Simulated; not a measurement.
# Geometry relaxation of TlBr (part 1 of 2)

The run: geometry relaxation of TlBr (Pm-3m, 2 atoms in the cell). Method and program: DFT, PBE, plane waves, PAW, no spin polarisation.

The structure derives from an entry of the Crystallography Open Database. Figures and captions count atoms from 1; the log counts them from 0 in places.

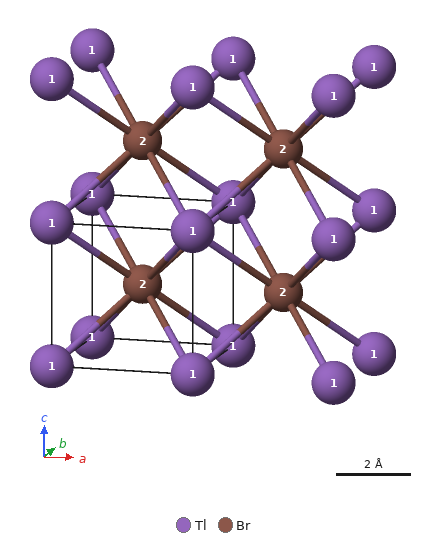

Figure 1. The starting structure (ball-and-stick view of the cell of the calculation, repeated 2 × 1 × 2, seen slightly off an axis; atoms are numbered from 1 in the order of the input). Near neighbours in the crystal (not all of them lie inside the picture): Tl has 8 Br at 3.45 Å; Br has 8 Tl at 3.45 Å.

**Summary**

```csv
quantity,value
outcome,converged
space group (tolerance 0.01 Å),Pm-3m (221)
electrons treated,20
free energy,−14229.0068 eV
Fermi energy,5.514 eV
gap on the k-point mesh,2.37 eV
pressure,0.00 GPa
final volume,66.57 Å³
largest force (length of the vector) at the end,under 0.001 eV/Å
final cell,"a = 4.053 Å, b = 4.053 Å, c = 4.053 Å, α = 90.00°, β = 90.00°, γ = 90.00°"
hardware,"1 thread of Arm Neoverse V1, 24 GiB of memory available, shared host"
wall time,6 s
peak memory,0.3 GiB
```

**Notes**

Settings chosen away from the usual ones: basis.xc_grid = 1, scf.occupations.method = "fermi_dirac", scf.occupations.width = 0.05. Spin–orbit coupling is left out, which matters for Tl.

**The input**
```yaml
crystal:
  lattice:
    - [3.98, 0.0, 0.0]
    - [0.0, 3.98, 0.0]
    - [0.0, 0.0, 3.98]
  atoms:
    - { symbol: Tl, position: [0.0, 0.0, 0.0] }
    - { symbol: Br, position: [0.5, 0.5, 0.5] }
kpoints:
  mp_grid: { grid: [7, 7, 7] }
scf:
  occupations: { method: fermi_dirac, width: 0.05 }
hamiltonian:
  xc: pbe
  pseudopotentials: { kind: paw }
output:
  forces: true
  stress: true
  write_density: true
  write_potential: true
  elf: true
  volumetric_format: npy
relax:
  f_tol: 0.005
  max_steps: 50
  cell: {}
basis:
  xc_grid: 1
```

Run as:
```bash
dft run input.yaml --threads 1 --pin off --max-ram 2048MiB --backend cpu --events-out ev --progress --plain --runs-dir out
```

**Output**
```
Engine: dft, aarch64-unknown-linux-gnu
Pseudopotentials: kind: paw
Pseudopotential: Tl, paw, valence charge 13, recommended cutoff 420 eV (normal), Tl.paw
Pseudopotential: Br, paw, valence charge 7, recommended cutoff 420 eV (normal), Br.paw
Functional definition: PBE
  parameter kappa = 0.804
  parameter beta = 0.06672455060314922
  exchange = pbe_x(kappa = kappa, mu = beta*pi^2/3)
  correlation = pbe_c(beta = beta)
Crystal: 2 atoms, lattice volume = 63.045 Å³
Basis set: ecut = 420 eV, 1237 PW (Γ)
Bands: 14, of which v1, the nominal top of the filled ones, is band 10 counted from 1 (9 counted from 0)
Symmetry: 48 space group operations
Space group: Pm-3m (ITA 221), of the structure as read, at distance tolerance 4.0e-5 Å
k-points: 20 of 343
Non-local potential: Tl, projectors of the file, l = 0: 2, l = 1: 2, l = 2: 2, l = 3: 1
Non-local potential: Br, projectors of the file, l = 0: 2, l = 1: 2, l = 2: 2
PAW form: soft (Blöchl's): semilocal exchange-correlation on the pseudo side does not see the compensation charge
PAW one-centre angular grid: Tl, 590 points (default); XC on 64 Gauss nodes
PAW one-centre angular grid: Br, 110 points (default); XC on 64 Gauss nodes
Initial density: superposition of atomic densities (neutral atoms: chi_scale 0, normalization atom), corrected by the library's trained network
Initial wavefunctions: pseudopotential atomic-orbital guess
Functional: x = pbe(κ = 0.804, μ = 0.2195149727645171), c = pbe(β = 0.06672455060314922)
SCF iter   1: F=—  HF=-14228.994976 eV  |F-HF|=—  |Δ(HF+E_count)|=         —  Δρ=5.40e-4  dr2=2.81e-4  ethr=1.77e-3  ⟨swp⟩=6.3  Hψ=1599  notcnv=0
preconditioner: auto → Resta (q_TF=auto, 2.253 Å⁻¹)  ε∞=3.6  [insulator: Δε(μ)=2.288 eV  Ē_g=13.036 eV  σ=0.050 eV  W_gap=1.00  n_scr=18 (ndim 8)  ℏωp=20.9 eV  f_vac=0.000  D(μ)=0.00/eV (n_scr^D=0)  ε∞_Penn≈3.6]
SCF iter   2: F=—  HF=-14228.994181 eV  |F-HF|=—  |Δ(HF+E_count)|=   7.95e-4  Δρ=6.56e-4  dr2=5.81e-4  ethr=1.41e-6  ⟨swp⟩=3.1  Hψ=801  notcnv=0
SCF iter   3: F=—  HF=-14228.994099 eV  |F-HF|=—  |Δ(HF+E_count)|=   8.22e-5  Δρ=4.69e-4  dr2=3.04e-4  ethr=1.41e-6  ⟨swp⟩=1.0  Hψ=280  notcnv=0
SCF iter   4: F=—  HF=-14228.994043 eV  |F-HF|=—  |Δ(HF+E_count)|=   5.54e-5  Δρ=3.74e-4  dr2=1.84e-4  ethr=1.41e-6  ⟨swp⟩=1.0  Hψ=280  notcnv=0
SCF iter   5: F=—  HF=-14228.994038 eV  |F-HF|=—  |Δ(HF+E_count)|=   5.70e-6  Δρ=9.80e-5  dr2=1.34e-5  ethr=9.21e-7  ⟨swp⟩=2.0  Hψ=339  notcnv=0
SCF iter   6: F=—  HF=-14228.994050 eV  |F-HF|=—  |Δ(HF+E_count)|=   1.21e-5  Δρ=1.54e-4  dr2=3.23e-5  ethr=6.72e-8  ⟨swp⟩=2.2  Hψ=419  notcnv=0
SCF iter   7: F=—  HF=-14228.994047 eV  |F-HF|=—  |Δ(HF+E_count)|=   2.89e-6  Δρ=1.30e-4  dr2=2.28e-5  ethr=6.72e-8  ⟨swp⟩=1.0  Hψ=280  notcnv=0
SCF iter   8: F=—  HF=-14228.994044 eV  |F-HF|=—  |Δ(HF+E_count)|=   2.87e-6  Δρ=9.94e-5  dr2=1.34e-5  ethr=6.72e-8  ⟨swp⟩=1.0  Hψ=280  notcnv=0
SCF iter   9: F=—  HF=-14228.994041 eV  |F-HF|=—  |Δ(HF+E_count)|=   2.61e-6  Δρ=5.98e-5  dr2=4.85e-6  ethr=6.72e-8  ⟨swp⟩=1.0  Hψ=280  notcnv=0
SCF iter  10: F=-14228.994040 eV  HF=-14228.994040 eV  |F-HF|=3.16e-9  |Δ(HF+E_count)|=   1.39e-6  Δρ=2.45e-6  dr2=4.72e-9  ethr=5.00e-10  ⟨swp⟩=7.2  Hψ=1925  notcnv=0
SCF 1 converged in 10 iterations: F = -14228.994040 eV  dr2 = 4.72e-9
  greatest PAW one-centre occupation: 0.967 electrons in one spin orbital (limit 2), on the Tl atom at site 0 (counted from 0), in its partial waves of l = 2
relax step   1: F+E_penalty+E_count = -14228.99403986 eV  Δ(F+E_penalty+E_count) = +0.000e0 eV  max|allowed force component| = 1.578e-30 eV/Å  Δτ_max = 0.0000 Å  P = +1.226 GPa  Ω = 63.045 Å³  (10 SCF iters, dr2 threshold 1.00e-7 eV, accepted)
Crystal: 2 atoms, lattice volume = 64.968 Å³
Basis set: ecut = 420 eV, 1309 PW (Γ)
Initial density: handed on by an earlier stage of this run
Initial wavefunctions: those handed on with the density
iter 1 solved again at ethr=7.58e-6 eV; its pass at ethr=3.10e-3 eV (dr2=1.52e-3 eV) is discarded
SCF iter   1: F=—  HF=-14229.004626 eV  |F-HF|=—  |Δ(HF+E_count)|=         —  Δρ=8.79e-4  dr2=1.57e-3  ethr=7.58e-6  ⟨swp⟩=2.0  Hψ=1954  notcnv=0
preconditioner: auto → Resta (q_TF=auto, 2.242 Å⁻¹)  ε∞=3.5  [insulator: Δε(μ)=2.357 eV  Ē_g=12.946 eV  σ=0.050 eV  W_gap=1.00  n_scr=18 (ndim 8)  ℏωp=20.6 eV  f_vac=0.000  D(μ)=0.00/eV (n_scr^D=0)  ε∞_Penn≈3.5]
SCF iter   2: F=—  HF=-14229.004135 eV  |F-HF|=—  |Δ(HF+E_count)|=   4.91e-4  Δρ=4.19e-4  dr2=2.87e-4  ethr=7.58e-6  ⟨swp⟩=1.9  Hψ=330  notcnv=0
SCF iter   3: F=—  HF=-14229.004029 eV  |F-HF|=—  |Δ(HF+E_count)|=   1.05e-4  Δρ=1.49e-4  dr2=2.12e-5  ethr=1.43e-6  ⟨swp⟩=2.5  Hψ=396  notcnv=0
SCF iter   4: F=—  HF=-14229.004032 eV  |F-HF|=—  |Δ(HF+E_count)|=   2.41e-6  Δρ=2.02e-5  dr2=2.21e-7  ethr=1.06e-7  ⟨swp⟩=2.6  Hψ=469  notcnv=0
SCF iter   5: F=-14229.004032 eV  HF=-14229.004032 eV  |F-HF|=3.17e-9  |Δ(HF+E_count)|=   3.23e-7  Δρ=3.46e-6  dr2=1.22e-8  ethr=1.00e-9  ⟨swp⟩=8.9  Hψ=1833  notcnv=0
SCF 2 converged in 5 iterations: F = -14229.004032 eV  dr2 = 1.22e-8
relax step   2: F+E_penalty+E_count = -14229.00403223 eV  Δ(F+E_penalty+E_count) = -9.992e-3 eV  max|allowed force component| = 3.418e-30 eV/Å  Δτ_max = 0.0000 Å  P = +0.508 GPa  Ω = 64.968 Å³  energy of the carried Pulay correction = -2.907e-4 eV  (5 SCF iters, dr2 threshold 2.00e-7 eV, accepted)
Crystal: 2 atoms, lattice volume = 66.402 Å³
iter 1 solved again at ethr=4.07e-6 eV; its pass at ethr=3.10e-3 eV (dr2=8.14e-4 eV) is discarded
SCF iter   1: F=—  HF=-14229.006609 eV  |F-HF|=—  |Δ(HF+E_count)|=         —  Δρ=6.40e-4  dr2=8.53e-4  ethr=4.07e-6  ⟨swp⟩=2.1  Hψ=1955  notcnv=0
preconditioner: auto → Resta (q_TF=auto, 2.234 Å⁻¹)  ε∞=3.5  [insulator: Δε(μ)=2.382 eV  Ē_g=12.892 eV  σ=0.050 eV  W_gap=1.00  n_scr=18 (ndim 8)  ℏωp=20.4 eV  f_vac=0.000  D(μ)=0.00/eV (n_scr^D=0)  ε∞_Penn≈3.5]
SCF iter   2: F=—  HF=-14229.006341 eV  |F-HF|=—  |Δ(HF+E_count)|=   2.68e-4  Δρ=3.00e-4  dr2=1.51e-4  ethr=4.07e-6  ⟨swp⟩=2.0  Hψ=339  notcnv=0
SCF iter   3: F=—  HF=-14229.006286 eV  |F-HF|=—  |Δ(HF+E_count)|=   5.53e-5  Δρ=1.07e-4  dr2=1.19e-5  ethr=7.55e-7  ⟨swp⟩=2.5  Hψ=377  notcnv=0
SCF iter   4: F=-14229.006283 eV  HF=-14229.006283 eV  |F-HF|=1.70e-7  |Δ(HF+E_count)|=   2.29e-6  Δρ=1.62e-5  dr2=1.51e-7  ethr=1.00e-9  ⟨swp⟩=7.5  Hψ=2034  notcnv=0
SCF 3 converged in 4 iterations: F = -14229.006283 eV  dr2 = 1.51e-7
relax step   3: F+E_penalty+E_count = -14229.00628343 eV  Δ(F+E_penalty+E_count) = -2.251e-3 eV  max|allowed force component| = 9.203e-31 eV/Å  Δτ_max = 0.0000 Å  P = +0.051 GPa  Ω = 66.402 Å³  energy of the carried Pulay correction = -4.983e-4 eV  (4 SCF iters, dr2 threshold 2.00e-7 eV, accepted)
Crystal: 2 atoms, lattice volume = 66.566 Å³
iter 1 solved again at ethr=6.23e-8 eV; its pass at ethr=3.10e-3 eV (dr2=1.25e-5 eV) is discarded
SCF iter   1: F=—  HF=-14229.006300 eV  |F-HF|=—  |Δ(HF+E_count)|=         —  Δρ=7.23e-5  dr2=1.10e-5  ethr=6.23e-8  ⟨swp⟩=2.0  Hψ=1889  notcnv=0
preconditioner: auto → Resta (q_TF=auto, 2.233 Å⁻¹)  ε∞=3.5  [insulator: Δε(μ)=2.371 eV  Ē_g=12.891 eV  σ=0.050 eV  W_gap=1.00  n_scr=18 (ndim 8)  ℏωp=20.4 eV  f_vac=0.000  D(μ)=0.00/eV (n_scr^D=0)  ε∞_Penn≈3.5]
SCF iter   2: F=—  HF=-14229.006298 eV  |F-HF|=—  |Δ(HF+E_count)|=   1.83e-6  Δρ=3.57e-5  dr2=2.14e-6  ethr=5.50e-8  ⟨swp⟩=1.8  Hψ=308  notcnv=0
SCF iter   3: F=—  HF=-14229.006288 eV  |F-HF|=—  |Δ(HF+E_count)|=   1.05e-5  Δρ=1.32e-5  dr2=1.96e-7  ethr=1.07e-8  ⟨swp⟩=2.5  Hψ=387  notcnv=0
SCF iter   4: F=-14229.006288 eV  HF=-14229.006288 eV  |F-HF|=2.47e-9  |Δ(HF+E_count)|=   1.09e-8  Δρ=2.09e-6  dr2=2.89e-9  ethr=3.27e-11  ⟨swp⟩=7.0  Hψ=1915  notcnv=0
SCF 4 converged in 4 iterations: F = -14229.006288 eV  dr2 = 2.89e-9
relax step   4: F+E_penalty+E_count = -14229.00628770 eV  Δ(F+E_penalty+E_count) = -4.274e-6 eV  max|allowed force component| = 2.498e-30 eV/Å  Δτ_max = 0.0000 Å  P = +0.003 GPa  Ω = 66.566 Å³  energy of the carried Pulay correction = -5.216e-4 eV  (4 SCF iters, dr2 threshold 6.53e-9 eV, accepted)
Initial wavefunctions: pseudopotential atomic-orbital guess (no wavefunctions were taken with the density)
iter 1 solved again at ethr=6.71e-6 eV; its pass at ethr=3.10e-3 eV (dr2=1.34e-3 eV) is discarded
SCF iter   1: F=—  HF=-14229.006756 eV  |F-HF|=—  |Δ(HF+E_count)|=         —  Δρ=6.81e-5  dr2=4.92e-7  ethr=6.71e-6  ⟨swp⟩=2.5  Hψ=2272  notcnv=0
eigensolver tolerance schedule: the retry pair's looser diagonalisation over-reported the residual by 2729.74 of it (diagonalisation noise at an unbounded share of the residual, at the tolerance the schedule requests for it); recorded, not acted on — ethr = c·dr2/N_el stays at c = 1.0e-1
preconditioner: auto → Resta (q_TF=auto, 2.233 Å⁻¹)  ε∞=3.5  [insulator: Δε(μ)=2.369 eV  Ē_g=12.891 eV  σ=0.050 eV  W_gap=1.00  n_scr=18 (ndim 8)  ℏωp=20.4 eV  f_vac=0.000  D(μ)=0.00/eV (n_scr^D=0)  ε∞_Penn≈3.5]
SCF iter   2: F=—  HF=-14229.006762 eV  |F-HF|=—  |Δ(HF+E_count)|=   5.39e-6  Δρ=3.51e-5  dr2=1.25e-7  ethr=2.46e-9  ⟨swp⟩=3.0  Hψ=623  notcnv=0
SCF iter   3: F=—  HF=-14229.006763 eV  |F-HF|=—  |Δ(HF+E_count)|=   1.38e-6  Δρ=4.81e-6  dr2=9.20e-9  ethr=6.23e-10  ⟨swp⟩=2.0  Hψ=452  notcnv=0
SCF iter   4: F=—  HF=-14229.006763 eV  |F-HF|=—  |Δ(HF+E_count)|=  6.55e-11  Δρ=1.51e-6  dr2=9.80e-10  ethr=4.60e-11  ⟨swp⟩=2.0  Hψ=446  notcnv=0
SCF iter   5: F=—  HF=-14229.006763 eV  |F-HF|=—  |Δ(HF+E_count)|=  1.80e-10  Δρ=4.38e-7  dr2=6.92e-11  ethr=4.90e-12  ⟨swp⟩=2.0  Hψ=430  notcnv=0
SCF iter   6: F=-14229.006763 eV  HF=-14229.006763 eV  |F-HF|=1.82e-12  |Δ(HF+E_count)|=    0.00e0  Δρ=6.87e-8  dr2=2.38e-12  ethr=1.00e-12  ⟨swp⟩=6.2  Hψ=1358  notcnv=0
SCF 5 converged in 6 iterations: F = -14229.006763 eV  dr2 = 2.38e-12
relax step   5: F+E_penalty+E_count = -14229.00676311 eV  Δ(F+E_penalty+E_count) = -4.754e-4 eV  max|allowed force component| = 1.494e-30 eV/Å  Δτ_max = 0.0000 Å  P = -0.002 GPa  Ω = 66.566 Å³  stress off target by 1.67e-3 GPa  SCF on the basis re-selected at this cell (its energy is not comparable with the rows above)  (6 SCF iters)
```

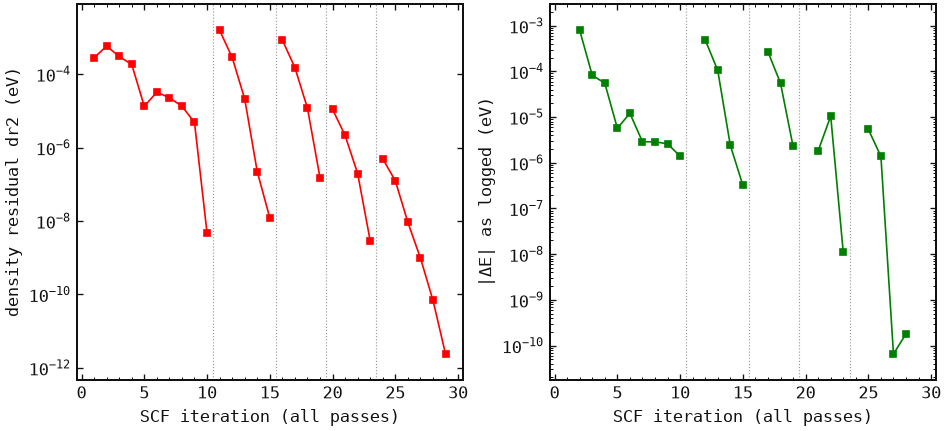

Figure 2. Convergence of the self-consistent field: density residual dr2 and size of the energy change against the SCF iteration. The dotted lines part the SCF passes of the relaxation: geometry steps, rejected trials and re-solves on a re-selected basis. The 5 passes take 4 to 10 iterations each, 29 in all.
